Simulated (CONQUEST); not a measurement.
## LaSb: 7 runs along one coordinate

System: LaSb (Fm-3m, 4 atoms in the cell).
Method: Kohn-Sham DFT of a periodic cell, PBE, PseudoDojo NC PBE, no spin polarisation (CONQUEST 1.3).

The 7 runs differ only in the geometry, by an even scaling of the cell at fixed fractional positions. The structure derives from an entry of the Crystallography Open Database.

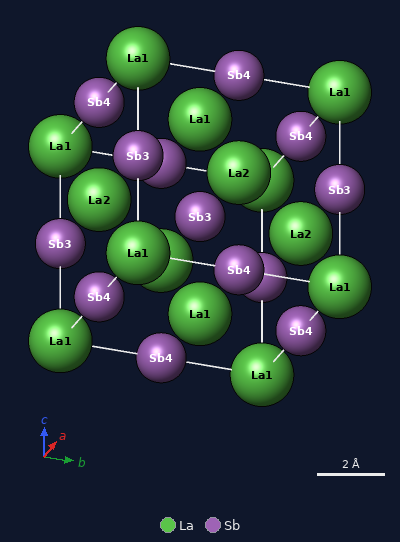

Figure 1. The structure of run 4 (spheres-only view of the cell 2 times as large as that of the calculation, set on its symmetry axes, seen at an oblique angle; atoms are numbered from 1 in the order of the input).

### Input of run 4
```
IO.Title LaSb
IO.Coordinates coords.dat
IO.FractionalAtomicCoords T
IO.Iprint 2
IO.Iprint_init 1
General.NumberOfSpecies 2
General.PseudopotentialType hamann
AtomMove.TypeOfRun static
AtomMove.FullStress T
Grid.PointsAlongX 48
Grid.PointsAlongY 48
Grid.PointsAlongZ 64
DM.SolutionMethod diagon
Diag.MPMesh T
Diag.GammaCentred T
Diag.MPMeshX 6
Diag.MPMeshY 6
Diag.MPMeshZ 4
Diag.kT 0.00183747
minE.SCTolerance 1e-6
SC.MaxIters 100
IO.AtomChargeOutput T
%block ChemicalSpeciesLabel
1 138.910 La
2 121.750 Sb
%endblock
```

Command:
```bash
OMP_NUM_THREADS=1 Conquest
```

Lattice vectors (Å) and fractional positions of run 4:
```
   4.589123    0.000000    0.000000
   0.000000    4.589123    0.000000
   0.000000    0.000000    6.490000
La  0.000000  0.000000  0.000000
La  0.500000  0.500000  0.500000
Sb  0.000000  0.000000  0.500000
Sb  0.500000  0.500000  0.000000
```

Run 2 has the same physical settings and fractional positions; its lattice vectors (Å) are:
```
   4.527100    0.000000    0.000000
   0.000000    4.527100    0.000000
   0.000000    0.000000    6.402287
```

### Results, with one run withheld

| run | volume per atom (Å³) | free energy per atom, from the lowest run given (meV) | pressure (GPa) |
| --- | --- | --- | --- |
| 1 | 32.120 | 75.26 | 7.04 |
| 2 | 32.803 | ? | ? |
| 3 | 33.487 | 28.23 | 3.98 |
| 4 | 34.170 | 13.67 | 2.83 |
| 5 | 34.853 | 4.12 | 1.55 |
| 6 | 35.537 | 0.00 | 0.37 |
| 7 | 36.220 | 0.21 | −0.34 |

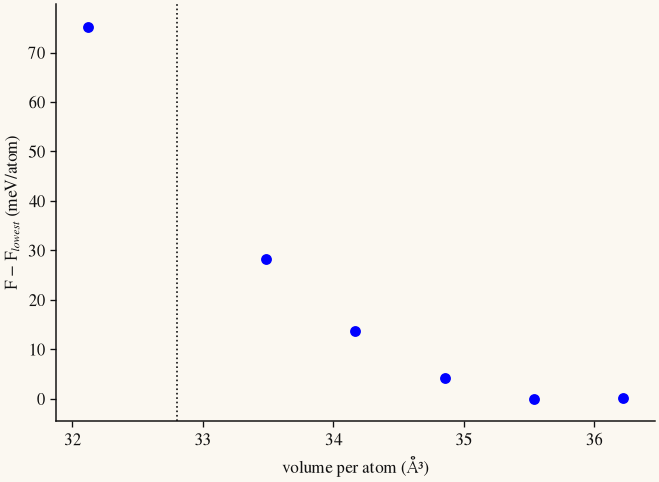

Figure 2. Free energy per atom of the runs given; the dotted line marks run 2.

What should run 2 give?

A cubic polynomial in V^(−2/3) (the Birch–Murnaghan form), fitted to the 6 runs given, misses them by at most 0.13 meV per atom. With x = V^(−2/3) − 0.09463 Å⁻², it reads F = 10.581 + 8390.9 x + 1.5572e+06 x² − 1.1839e+07 x³ (meV per atom). At run 2 it gives 48.70 meV per atom, and the run itself gives 48.43. The slope of the fit gives a pressure −dF/dV of 5.49 GPa there, and the run prints 5.57 GPa. The two needn't agree exactly: the fit is approximate, and the printed stress carries an error of its own. The fit has its minimum at 35.828 Å³ per atom, where V d²F/dV² gives 55.5 GPa: the bulk modulus at this level, since symmetry fixes the shape and the positions.

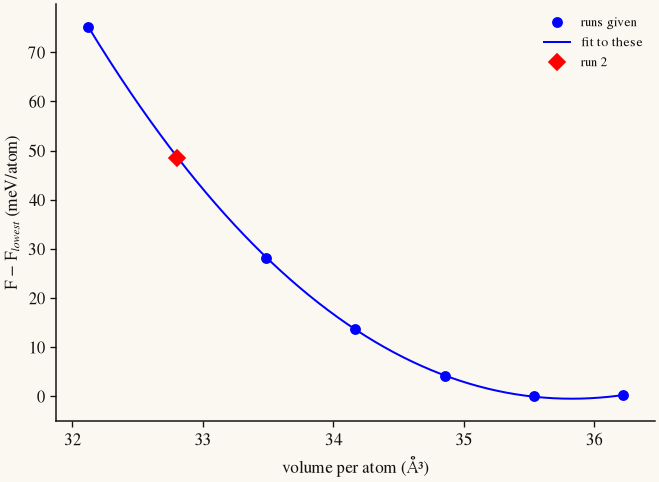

Figure 3. The fit and the withheld run.

### Some lines of the output (run 2)
```
[...]
      Using Fermi-Dirac smearing
          Free Energy (E-TS)               :      -252.241938030715261 Ha
          DFT Total Energy                 :      -252.230095597843018 Ha
          Free Energy (E-TS)               :      -252.235735748304904 Ha
          DFT Total Energy                 :      -252.234694646488236 Ha
          Free Energy (E-TS)               :      -252.235354659129399 Ha
          DFT Total Energy                 :      -252.235015761558003 Ha
          Free Energy (E-TS)               :      -252.235356968669350 Ha
          DFT Total Energy                 :      -252.235056123280344 Ha
          Free Energy (E-TS)               :      -252.235359249533616 Ha
          DFT Total Energy                 :      -252.235058032417641 Ha
      | Free Energy as E-TS      =      -252.235359249533616 Ha
      |* DFT total energy        =      -252.235058032417641 Ha
    force: Average pressure:      5.56583432 GPa
```

Notes: Points of doubt noted for this run: small atomic basis. With a small basis of atomic orbitals these values can differ much from converged plane-wave results.

Timing: 7 timed runs behind this (PBE equation of state) needed 40 to 47 s of wall time each (median 44 s), on one thread of Intel Xeon Platinum 8488C (Sapphire Rapids). The hosts were shared with other jobs.
